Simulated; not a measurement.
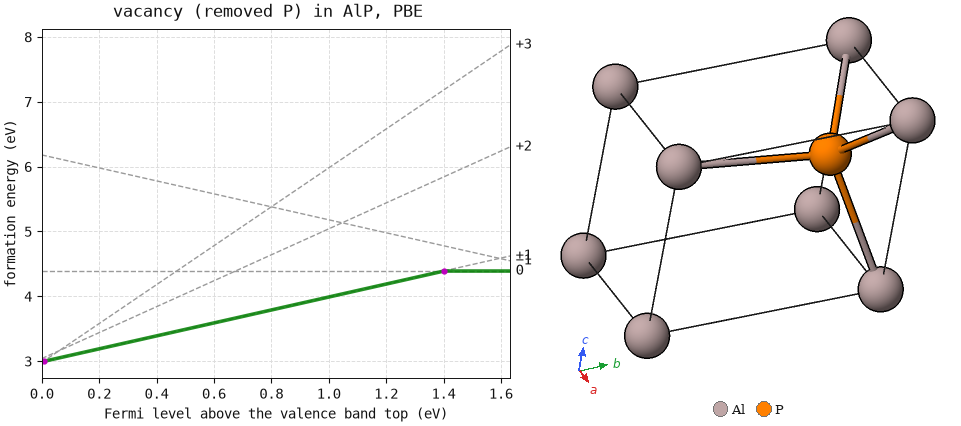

Plotted: formation energy of each charge state against the Fermi level for vacancy (removed P) in AlP. The thick line follows the lowest charge state; the axis spans the host's computed gap. The cell is drawn beside the plot.

Cell as given: a = 3.894 Å, b = 3.894 Å, c = 3.894 Å, α = 60.00°, β = 60.00°, γ = 60.00°; 2 atoms.

How it was computed, with an electronic-structure code: charge states of a point defect in a periodic supercell, each relaxed, energies over the elements' standard states with the Fermi level at the host's valence band top, point-charge and potential alignment terms added, no band filling term, levels over that top; plane waves with PAW datasets; energies extrapolated to zero smearing. Level: PBE, allowed.

- host atoms in supercell: 32
- wave cutoff: 420 eV
- k mesh: 2×2×2
- occupations: Gaussian
- smearing width: 0.01 eV
- k shift: (0.5, 0.5, 0.5) (mesh steps)
- start displacement: 0 Å
- defect kind: vacancy
- removed element: P
- defect place: (0.75, 0.75, 0.75) (fraction of the host cell vector)
- host gap: 1.632 eV
- static dielectric xx yy zz: (10.38, 10.38, 10.38)

Question: Where do the charge transition levels lie?

Answer: The stable charge changes at 0.01 eV (+3/+1) and 1.40 eV (+1/0) above the valence band top.

Question: Which charge is stable in p-type, intrinsic and n-type conditions?

Answer: Of the charges run, the lowest is +3 at the valence band top, +1 at mid-gap and 0 at the conduction band bottom, 1.63 eV higher.

Limits of the calculation: a crossing between the sampled k points may be missed; charged cell in a neutralising background; coarse k mesh; fractional moment from partly filled bands; moments loosely converged; narrow smearing for a metal; potential alignment in doubt; small supercell; symmetry that the supercell leaves at the site kept.

Wall time of the runs: PBE single point (32 atoms), 3.9 s; PBE relaxation (5 runs, 31 atoms), 17 s to 2.7 min each. They ran on 4 threads of Arm Neoverse V1. Launch command: `dft run input.yaml --threads 4 --pin off --max-ram 6144MiB --backend cpu --events-out ev --progress --plain --runs-dir out`. Each time covers all that its run computed. The machines were shared with other jobs. The program was a development build.
